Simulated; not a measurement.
## Geometry relaxation of CuH2O2 (part 1 of 3)

The run: geometry relaxation of CuH2O2 (10 atoms in the cell). Method and program: DFT PBE+U, scalar-relativistic, plane waves, PAW, Ueff = 4 eV on Cu d, spin-polarised.

The structure derives from an entry of the Crystallography Open Database.

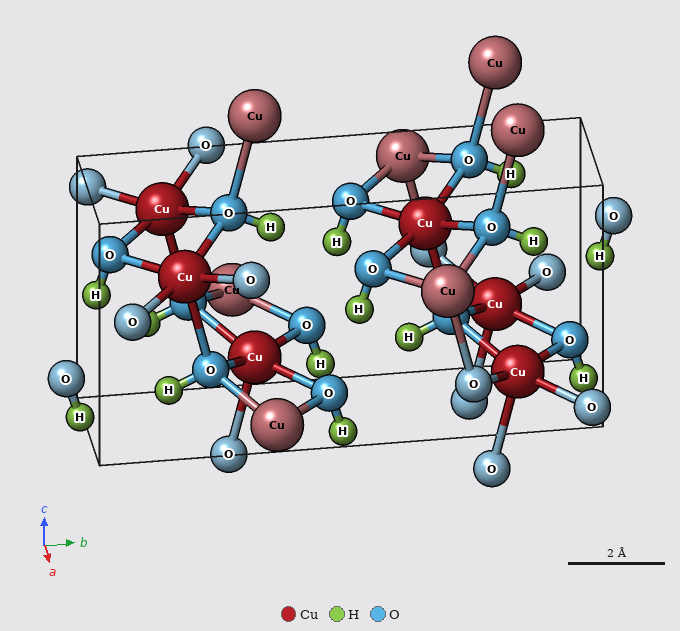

Figure 1. The starting structure (ball-and-stick view of the cell 2 times as large as that of the calculation, set on its symmetry axes, seen at an oblique angle; neighbours outside the cell are drawn fainter).

## Summary

| quantity | value |
| --- | --- |
| outcome | converged |
| space group (tolerance 0.01 Å) | Cmc2₁ (36) |
| electrons treated | 66 |
| free energy | −15580.1465 eV |
| Fermi energy | 5.457 eV |
| gap on the k-point mesh | 1.24 eV |
| net moment of the cell | 2.00 μB |
| integrated absolute moment | 2.11 μB |
| pressure | 0.15 GPa |
| final volume | 90.61 Å³ |
| largest force (length of the vector) at the end | 0.009 eV/Å |
| final cell | a = 5.522 Å, b = 5.522 Å, c = 5.752 Å, α = 90.00°, β = 90.00°, γ = 148.89° |
| hardware | 4 threads of Arm Neoverse N1, 24 GiB of memory available, shared host |
| wall time | 84 s (CPU time 5.5 min) |
| peak memory | 0.61 GiB |

## The input
```yaml
crystal:
  lattice:
    - [1.4825248301, -5.3183877054, 0.0]
    - [1.4825248301, 5.3183877054, 0.0]
    - [0.0, 0.0, 5.746270622]
  atoms:
    - { symbol: Cu, position: [0.8306218487, 0.1693781513, 0.2450091477], spin: 0.72 }
    - { symbol: Cu, position: [0.1693781513, 0.8306218487, 0.7450091477], spin: 0.72 }
    - { symbol: H, position: [0.4836931437, 0.5163068563, 0.4365479601] }
    - { symbol: H, position: [0.5163068563, 0.4836931437, 0.9365479601] }
    - { symbol: H, position: [0.1376210376, 0.8623789624, 0.2107258853] }
    - { symbol: H, position: [0.8623789624, 0.1376210376, 0.7107258853] }
    - { symbol: O, position: [0.4565717748, 0.5434282252, 0.2729237516] }
    - { symbol: O, position: [0.5434282252, 0.4565717748, 0.7729237516] }
    - { symbol: O, position: [0.220735651, 0.779264349, 0.1380932554] }
    - { symbol: O, position: [0.779264349, 0.220735651, 0.6380932554] }
basis:
  ecutwfc: 420
  ecutrho_ratio: 4
kpoints:
  mp_grid: { grid: [6, 6, 4] }
hamiltonian:
  xc: pbe
  hubbard:
    sites:
      - { species: Cu, l: d, u_eff: 4.0, starting_ns: start.occupation_matrices }
    ns_hold: { iters: 6 }
scf:
  occupations: { method: gaussian, width: 0.05 }
  lower_state_search: "off"
output:
  forces: true
  stress: true
  eigenvalues: true
  populations: true
magnetization:
  spin_polarized: true
relax:
  f_tol: 0.01
  max_steps: 40
  cell: { stress_tol: 0.1, fix: [volume] }
```

Launched with:
```bash
dft run input.yaml --threads 4 --pin off --max-ram 10240MiB --backend cpu --events-out ev --progress --plain --runs-dir out
```

## What the program printed
```
Cu: projections on atomic orbitals take those of the free atom [Ne] 3s2 3p6 3d10 4s1, of charge +0.00 (hamiltonian.pseudopotentials.projection_atoms); the dataset's partial waves leave at most 2.0e-6 of an orbital's norm unspanned inside its sphere
H: projections on atomic orbitals take those of the free atom 1s1, of charge +0.00 (hamiltonian.pseudopotentials.projection_atoms); the dataset's partial waves leave at most 1.2e-11 of an orbital's norm unspanned inside its sphere
O: projections on atomic orbitals take those of the free atom [He] 2s2 2p4, of charge +0.00 (hamiltonian.pseudopotentials.projection_atoms); the dataset's partial waves leave at most 1.9e-8 of an orbital's norm unspanned inside its sphere
hamiltonian.hubbard.sites[].starting_ns: atoms 0, 1 take their starting occupation matrices from start.occupation_matrices, whose run converged (SHA-256 )
Engine: dft, aarch64-unknown-linux-gnu
Pseudopotentials: kind: paw
Pseudopotential: Cu, paw, valence charge 19, recommended cutoff 420 eV (normal), Cu.paw
Pseudopotential: H, paw, valence charge 1, recommended cutoff 420 eV (normal), H.paw
Pseudopotential: O, paw, valence charge 6, recommended cutoff 420 eV (normal), O.paw
Functional definition: PBE
  parameter kappa = 0.804
  parameter beta = 0.06672455060314922
  exchange = pbe_x(kappa = kappa, mu = beta*pi^2/3)
  correlation = pbe_c(beta = beta)
Crystal: 10 atoms, lattice volume = 90.615 Å³
Basis set: ecut = 420 eV, 1767 PW (Γ), exchange–correlation on 80×80×80 points (8 copies of the dense FFT grid, shifted against one another)
Bands: 44, of which v1, the nominal top of the filled ones, is band 33 counted from 1 (32 counted from 0)
Symmetry: 4 space group operations
Space group: Cmc21 (ITA 36), of the structure as read, at distance tolerance 4.5e-5 Å
Magnetic group: BNS 36.172 (UNI 270), of the structure as read, at distance tolerance 4.5e-5 Å
k-points: 39 of 144 (time reversal used)
Non-local potential: Cu, projectors of the file, l = 0: 3, l = 1: 2, l = 2: 3, l = 3: 1
Non-local potential: H, projectors of the file, l = 0: 2, l = 1: 1
Non-local potential: O, projectors of the file, l = 0: 2, l = 1: 2, l = 2: 1
PAW form: soft (Blöchl's): semilocal exchange-correlation on the pseudo side does not see the compensation charge
PAW one-centre angular grid: Cu, 590 points (default); XC on 64 Gauss nodes
PAW one-centre angular grid: H, 110 points (default); XC on 64 Gauss nodes
PAW one-centre angular grid: O, 110 points (default); XC on 64 Gauss nodes
Initial density: superposition of atomic densities (chi_scale 0.1, normalization cell, long waves kept (reshape's long-wave potential 0.19 eV rms))
Starting moments: Σ|m| = 1.44 μB on 2 of 10 sites
Initial wavefunctions: pseudopotential atomic-orbital guess
Functional: x = pbe(κ = 0.804, μ = 0.2195149727645171), c = pbe(β = 0.06672455060314922)
SCF iter   1: F=—  HF=-15582.324860 eV  |F-HF|=—  |Δ(HF+E_count)|=         —  Δρ=1.00e-1 (↑4.52e-2 ↓1.00e-1)  dr2=1.49e1  dr2_m=1.05e0  M=1.348 μB ∫|m|=1.368 μB  β_m=0.30  ethr=3.10e-3  ⟨swp⟩=5.5  Hψ=12425  notcnv=0  defer=33
preconditioner: auto → Kerker (q_TF=auto, 2.588 Å⁻¹)  [metal: Δε(μ)=0.006 eV  Ē_g=15.878 eV  σ=0.050 eV  W_gap=0.07  n_scr=28 (ndim 8)  ℏωp=27.6 eV  f_vac=0.023  D(μ)=2.27/eV (n_scr^D=8)]
spin=Collinear: Kerker preconditioning applied to the charge; magnetization (m = ρ↑ − ρ↓) channel mixes plain (no charge-response kernel on spin).
SCF iter   2: F=—  HF=-15580.245292 eV  |F-HF|=—  |Δ(HF+E_count)|=    2.08e0  Δρ=3.60e-2 (↑3.28e-2 ↓3.60e-2)  dr2=2.82e0  dr2_m=3.13e-1  M=2.000 μB ∫|m|=2.047 μB  β_m=1.00  ethr=3.10e-3  ⟨swp⟩=2.6  Hψ=7214  notcnv=0  defer=389
preconditioner: auto → Resta (q_TF=auto, 2.588 Å⁻¹)  ε∞=4.3  [insulator: Δε(μ)=0.423 eV  Ē_g=15.142 eV  σ=0.050 eV  W_gap=1.00  n_scr=28 (ndim 8)  ℏωp=27.6 eV  f_vac=0.021  D(μ)=0.00/eV (n_scr^D=0)  ε∞_Penn≈4.3]
spin=Collinear: Resta preconditioning applied to the charge; magnetization (m = ρ↑ − ρ↓) channel mixes plain (no charge-response kernel on spin).
SCF iter   3: F=—  HF=-15579.933671 eV  |F-HF|=—  |Δ(HF+E_count)|=   3.12e-1  Δρ=1.95e-2 (↑1.95e-2 ↓1.92e-2)  dr2=1.43e0  dr2_m=4.35e-3  M=2.000 μB ∫|m|=2.107 μB  β_m=0.30  ethr=3.10e-3  ⟨swp⟩=3.0  Hψ=6125  notcnv=0  defer=434
SCF iter   4: F=—  HF=-15579.946836 eV  |F-HF|=—  |Δ(HF+E_count)|=   1.32e-2  Δρ=1.46e-2 (↑8.41e-3 ↓1.46e-2)  dr2=2.53e-1  dr2_m=2.07e-2  M=2.000 μB ∫|m|=2.121 μB  β_m=1.00  ethr=2.17e-3  ⟨swp⟩=2.8  Hψ=5206  notcnv=0  defer=434
SCF iter   5: F=—  HF=-15580.076743 eV  |F-HF|=—  |Δ(HF+E_count)|=   1.30e-1  Δρ=1.05e-2 (↑4.04e-3 ↓1.05e-2)  dr2=1.34e-1  dr2_m=1.04e-2  M=2.000 μB ∫|m|=2.136 μB  β_m=1.00  ethr=3.83e-4  ⟨swp⟩=2.1  Hψ=5778  notcnv=0  defer=451
SCF iter   6: F=—  HF=-15580.100729 eV  |F-HF|=—  |Δ(HF+E_count)|=   2.40e-2  Δρ=4.04e-3 (↑4.03e-3 ↓4.04e-3)  dr2=4.96e-2  dr2_m=2.09e-5  M=2.000 μB ∫|m|=2.134 μB  β_m=0.30  ethr=2.03e-4  ⟨swp⟩=2.0  Hψ=3388  notcnv=0  defer=451
SCF iter   7: F=—  HF=-15580.117276 eV  |F-HF|=—  |Δ(HF+E_count)|=   1.65e-2  Δρ=2.74e-3 (↑1.06e-3 ↓2.74e-3)  dr2=3.56e-3  dr2_m=1.52e-3  M=2.000 μB ∫|m|=2.132 μB  β_m=0.30  ethr=7.51e-5  ⟨swp⟩=2.0  Hψ=4707  notcnv=0  defer=451
Mixer restart at iter 7: flushing history
spin-set hold released at iteration 7 (site moments contracting): the magnetisation degrees of freedom join the quasi-Newton model from the next iteration; the mixer history was flushed
SCF iter   8: F=—  HF=-15580.130997 eV  |F-HF|=—  |Δ(HF+E_count)|=         —  Δρ=1.16e-3 (↑7.60e-4 ↓1.16e-3)  dr2=8.99e-4  dr2_m=3.78e-4  M=2.000 μB ∫|m|=2.134 μB  β_m=0.30  ethr=5.39e-6  ⟨swp⟩=2.0  Hψ=5512  notcnv=0  defer=451
SCF iter   9: F=—  HF=-15580.138193 eV  |F-HF|=—  |Δ(HF+E_count)|=   7.20e-3  Δρ=9.00e-4 (↑5.81e-4 ↓9.00e-4)  dr2=6.50e-4  dr2_m=1.78e-4  M=2.000 μB ∫|m|=2.134 μB  β_m=0.65  ethr=1.36e-6  ⟨swp⟩=2.4  Hψ=5599  notcnv=0  defer=451
SCF iter  10: F=—  HF=-15580.146035 eV  |F-HF|=—  |Δ(HF+E_count)|=   7.84e-3  Δρ=6.31e-4 (↑1.34e-4 ↓6.31e-4)  dr2=3.25e-4  dr2_m=6.36e-5  M=2.000 μB ∫|m|=2.138 μB  β_m=0.55  ethr=9.85e-7  ⟨swp⟩=2.0  Hψ=5767  notcnv=0  defer=451
SCF iter  11: F=—  HF=-15580.145974 eV  |F-HF|=—  |Δ(HF+E_count)|=   6.10e-5  Δρ=1.86e-4 (↑1.86e-4 ↓1.16e-4)  dr2=3.93e-5  dr2_m=1.08e-5  M=2.000 μB ∫|m|=2.137 μB  β_m=0.74  ethr=4.92e-7  ⟨swp⟩=2.1  Hψ=4641  notcnv=0  defer=451
SCF iter  12: F=—  HF=-15580.146035 eV  |F-HF|=—  |Δ(HF+E_count)|=   6.02e-5  Δρ=1.52e-4 (↑3.62e-5 ↓1.52e-4)  dr2=2.34e-5  dr2_m=3.64e-6  M=2.000 μB ∫|m|=2.138 μB  β_m=0.87  ethr=5.96e-8  ⟨swp⟩=2.0  Hψ=4731  notcnv=0  defer=451
SCF iter  13: F=—  HF=-15580.146045 eV  |F-HF|=—  |Δ(HF+E_count)|=   1.08e-5  Δρ=5.09e-5 (↑3.76e-5 ↓5.09e-5)  dr2=5.56e-6  dr2_m=7.35e-8  M=2.000 μB ∫|m|=2.138 μB  β_m=0.74  ethr=3.54e-8  ⟨swp⟩=2.0  Hψ=4713  notcnv=0  defer=451
SCF iter  14: F=—  HF=-15580.146045 eV  |F-HF|=—  |Δ(HF+E_count)|=   7.19e-7  Δρ=1.33e-5 (↑1.13e-5 ↓1.33e-5)  dr2=4.24e-7  dr2_m=2.57e-8  M=2.000 μB ∫|m|=2.138 μB  β_m=0.73  ethr=8.43e-9  ⟨swp⟩=2.0  Hψ=4708  notcnv=0  defer=451
SCF iter  15: F=—  HF=-15580.146045 eV  |F-HF|=—  |Δ(HF+E_count)|=   1.83e-7  Δρ=1.43e-5 (↑3.90e-6 ↓1.43e-5)  dr2=2.37e-7  dr2_m=2.86e-8  M=2.000 μB ∫|m|=2.138 μB  β_m=0.86  ethr=6.43e-10  ⟨swp⟩=2.1  Hψ=4644  notcnv=0  defer=451
iter 16 did not close the SCF: its close was put off until two iterations running show no level that it waits for move by more than its bar (scf_convergence_deferred on its scf_iter line)
SCF iter  16: F=-15580.146045 eV  HF=-15580.146045 eV  |F-HF|=2.57e-8  |Δ(HF+E_count)|=   8.04e-8  Δρ=4.38e-6 (↑3.44e-6 ↓4.38e-6)  dr2=3.87e-8  dr2_m=1.19e-9  M=2.000 μB ∫|m|=2.138 μB  β_m=0.74  ethr=1.52e-10  ⟨swp⟩=9.1  Hψ=16390  notcnv=0
iter 17 did not close the SCF: its close was put off until two iterations running show no level that it waits for move by more than its bar (scf_convergence_deferred on its scf_iter line)
SCF iter  17: F=-15580.146045 eV  HF=-15580.146045 eV  |F-HF|=9.95e-10  |Δ(HF+E_count)|=   3.50e-9  Δρ=1.05e-6 (↑5.37e-7 ↓1.05e-6)  dr2=1.17e-9  dr2_m=1.43e-10  M=2.000 μB ∫|m|=2.138 μB  β_m=0.83  ethr=5.87e-11  ⟨swp⟩=2.0  Hψ=10231  notcnv=0
SCF iter  18: F=-15580.146045 eV  HF=-15580.146045 eV  |F-HF|=3.64e-11  |Δ(HF+E_count)|=   1.48e-9  Δρ=2.65e-7 (↑1.93e-7 ↓2.65e-7)  dr2=1.28e-10  dr2_m=3.31e-12  M=2.000 μB ∫|m|=2.138 μB  ethr=1.78e-12  ⟨swp⟩=1.0  Hψ=9036  notcnv=0
SCF 1 converged in 18 iterations: F = -15580.146045 eV  dr2 = 1.28e-10
  greatest PAW one-centre occupation: 1.000 electrons in one spin orbital (limit 2), on the Cu atom at site 1 (counted from 0), in its partial waves of l = 0
relax step   1: F+E_penalty+E_count = -15580.14604495 eV  Δ(F+E_penalty+E_count) = +0.000e0 eV  max|allowed force component| = 5.789e-2 eV/Å  Δτ_max = 0.0000 Å  P = -0.221 GPa  Ω = 90.615 Å³  fix = [volume]  reactions: volume -0.221 GPa  (18 SCF iters, dr2 threshold 1.00e-7 eV, accepted)
Initial density: handed on by an earlier stage of this run
Starting moments: Σ|m| = 1.44 μB on 2 of 10 sites; this step starts from the density that it was given
Initial wavefunctions: those handed on with the density
iter 1 solved again at ethr=2.27e-7 eV; its pass at ethr=3.10e-3 eV (dr2=1.50e-4 eV) is discarded
SCF iter   1: F=—  HF=-15580.146430 eV  |F-HF|=—  |Δ(HF+E_count)|=         —  Δρ=3.70e-4 (↑3.43e-4 ↓3.70e-4)  dr2=1.47e-4  dr2_m=7.40e-6  M=2.000 μB ∫|m|=2.138 μB  β_m=0.30  ethr=2.27e-7  ⟨swp⟩=2.8  Hψ=13179  notcnv=0
preconditioner: auto → Resta (q_TF=auto, 2.588 Å⁻¹)  ε∞=4.5  [insulator: Δε(μ)=1.236 eV  Ē_g=14.654 eV  σ=0.050 eV  W_gap=1.00  n_scr=28 (ndim 8)  ℏωp=27.6 eV  f_vac=0.139  D(μ)=0.00/eV (n_scr^D=0)  ε∞_Penn≈4.5]
spin=Collinear: Resta preconditioning applied to the charge; magnetization (m = ρ↑ − ρ↓) channel mixes plain (no charge-response kernel on spin).
SCF iter   2: F=—  HF=-15580.146422 eV  |F-HF|=—  |Δ(HF+E_count)|=   7.74e-6  Δρ=2.41e-4 (↑2.30e-4 ↓2.41e-4)  dr2=5.01e-5  dr2_m=3.65e-6  M=2.000 μB ∫|m|=2.138 μB  β_m=0.48  ethr=2.22e-7  ⟨swp⟩=1.0  Hψ=3432  notcnv=0
SCF iter   3: F=—  HF=-15580.146428 eV  |F-HF|=—  |Δ(HF+E_count)|=   5.91e-6  Δρ=1.12e-4 (↑8.82e-5 ↓1.12e-4)  dr2=1.32e-5  dr2_m=9.02e-7  M=2.000 μB ∫|m|=2.138 μB  β_m=0.48  ethr=7.59e-8  ⟨swp⟩=2.4  Hψ=5250  notcnv=0
SCF iter   4: F=—  HF=-15580.146428 eV  |F-HF|=—  |Δ(HF+E_count)|=   1.40e-7  Δρ=3.39e-5 (↑2.50e-5 ↓3.39e-5)  dr2=1.84e-6  dr2_m=9.47e-8  M=2.000 μB ∫|m|=2.138 μB  β_m=0.46  ethr=2.00e-8  ⟨swp⟩=2.1  Hψ=4876  notcnv=0
SCF iter   5: F=—  HF=-15580.146429 eV  |F-HF|=—  |Δ(HF+E_count)|=   9.66e-8  Δρ=1.05e-5 (↑9.05e-6 ↓1.05e-5)  dr2=2.52e-7  dr2_m=9.04e-9  M=2.000 μB ∫|m|=2.138 μB  β_m=0.73  ethr=2.78e-9  ⟨swp⟩=2.5  Hψ=5515  notcnv=0
SCF iter   6: F=—  HF=-15580.146429 eV  |F-HF|=—  |Δ(HF+E_count)|=   1.79e-7  Δρ=5.04e-6 (↑4.20e-6 ↓5.04e-6)  dr2=6.89e-8  dr2_m=6.85e-10  M=2.000 μB ∫|m|=2.138 μB  β_m=0.65  ethr=3.81e-10  ⟨swp⟩=2.0  Hψ=5353  notcnv=0
SCF iter   7: F=—  HF=-15580.146429 eV  |F-HF|=—  |Δ(HF+E_count)|=   1.06e-9  Δρ=1.80e-6 (↑1.70e-6 ↓1.80e-6)  dr2=7.57e-9  dr2_m=1.06e-10  M=2.000 μB ∫|m|=2.138 μB  β_m=0.65  ethr=1.04e-10  ⟨swp⟩=1.6  Hψ=9352  notcnv=0
Mixer restart at iter 7: flushing history
SCF iter   8: F=—  HF=-15580.146429 eV  |F-HF|=—  |Δ(HF+E_count)|=         —  Δρ=1.77e-6 (↑1.65e-6 ↓1.77e-6)  dr2=7.13e-9  dr2_m=1.17e-10  M=2.000 μB ∫|m|=2.138 μB  β_m=0.65  ethr=1.15e-11  ⟨swp⟩=1.0  Hψ=3432  notcnv=0
SCF iter   9: F=—  HF=-15580.146430 eV  |F-HF|=—  |Δ(HF+E_count)|=   9.76e-7  Δρ=1.04e-5 (↑8.33e-7 ↓1.04e-5)  dr2=2.48e-8  dr2_m=2.24e-8  M=2.000 μB ∫|m|=2.138 μB  β_m=0.83  ethr=1.08e-11  ⟨swp⟩=3.0  Hψ=7396  notcnv=0
iter 10 did not close the SCF: its close was put off for a magnetic moment that had not settled (scf_convergence_deferred on its scf_iter line)
SCF iter  10: F=-15580.146431 eV  HF=-15580.146430 eV  |F-HF|=8.32e-8  |Δ(HF+E_count)|=   6.71e-7  Δρ=1.07e-5 (↑1.55e-6 ↓1.07e-5)  dr2=3.91e-8  dr2_m=2.07e-8  M=2.000 μB ∫|m|=2.138 μB  β_m=0.91  ethr=1.08e-11  ⟨swp⟩=3.1  Hψ=8897  notcnv=0
SCF iter  11: F=—  HF=-15580.146431 eV  |F-HF|=—  |Δ(HF+E_count)|=   3.15e-7  Δρ=1.84e-5 (↑9.02e-6 ↓1.84e-5)  dr2=4.34e-7  dr2_m=2.22e-8  M=2.000 μB ∫|m|=2.138 μB  β_m=0.63  ethr=1.08e-11  ⟨swp⟩=3.0  Hψ=7522  notcnv=0  recentre
SCF iter  12: F=-15580.146431 eV  HF=-15580.146431 eV  |F-HF|=4.24e-9  |Δ(HF+E_count)|=   1.08e-7  Δρ=1.89e-6 (↑1.04e-6 ↓1.89e-6)  dr2=4.29e-9  dr2_m=2.40e-10  M=2.000 μB ∫|m|=2.138 μB  ethr=1.08e-11  ⟨swp⟩=1.4  Hψ=11084  notcnv=0
SCF 2 converged in 12 iterations: F = -15580.146431 eV  dr2 = 4.29e-9
relax step   2: F+E_penalty+E_count = -15580.14643065 eV  Δ(F+E_penalty+E_count) = -3.857e-4 eV  max|allowed force component| = 2.521e-2 eV/Å  Δτ_max = 0.0036 Å  P = -0.013 GPa  Ω = 90.615 Å³  energy of the carried Pulay correction = +5.237e-15 eV  fix = [volume]  reactions: volume -0.013 GPa  (12 SCF iters, dr2 threshold 2.09e-7 eV, accepted)
iter 1 solved again at ethr=2.84e-7 eV; its pass at ethr=3.10e-3 eV (dr2=1.87e-4 eV) is discarded
```
